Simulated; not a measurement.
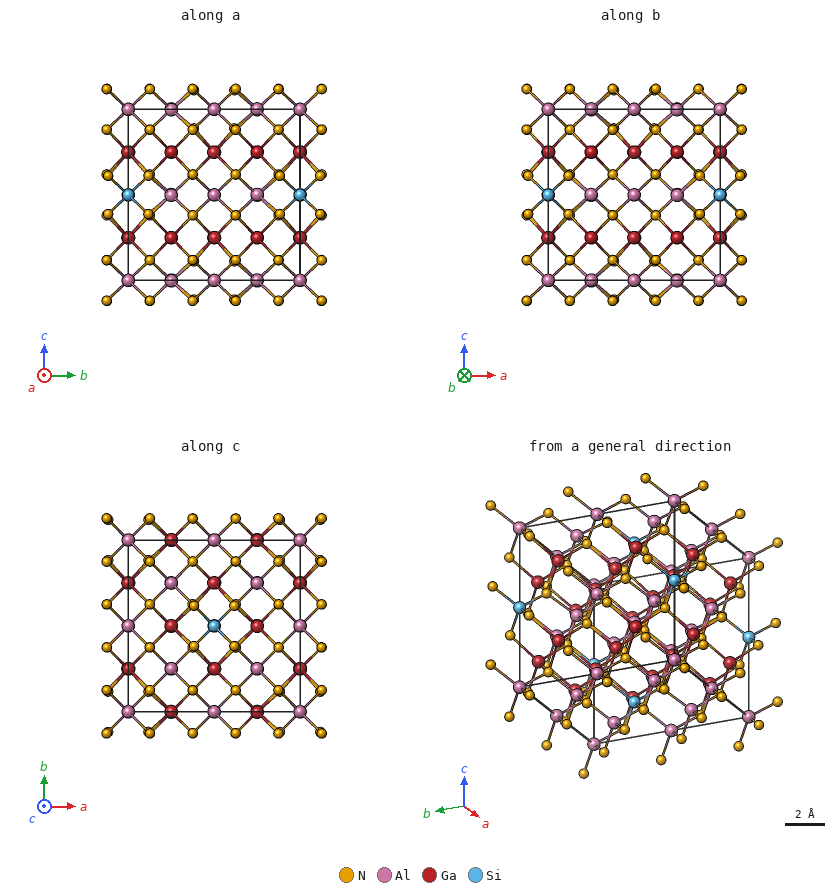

Structure drawing (ball-and-stick), viewed along the a axis, along the b axis, along the c axis and from a general direction. One drawn cell (a repeat of the simulation cell) is framed, with atoms on its boundary repeated. Some neighbours outside the box are added.

Cell dimensions are a = 8.961 Å, b = 8.961 Å, c = 8.926 Å, α = 90.00°, β = 90.00°, γ = 90.00°.

The composition is Al7Ga8SiN16.

Question: How many neighbours does Al have, and of what kind?

Answer: Four N in a tetrahedral arrangement at about 1.9 to 2.0 Å.

Question: To which atoms is each Si bonded?

Answer: Each Si has four N in a tetrahedral arrangement at about 1.8 Å.

Question: Describe the connectivity.

Answer: The bonds build a three-dimensional framework.

The model was built from a structure listed in the Materials Project, repeated into a supercell with a point defect put in. The atoms were relaxed in a fixed cell with the program, DFT PBE, scalar-relativistic, plane waves, PAW.

Time and hardware: the PBE relaxation behind this (32 atoms in its input) took 86 s of wall time on 4 threads of Intel Xeon Platinum 8375C (Ice Lake), with a peak memory of 1.4 GiB. The host was shared with other jobs. The program was a development build.
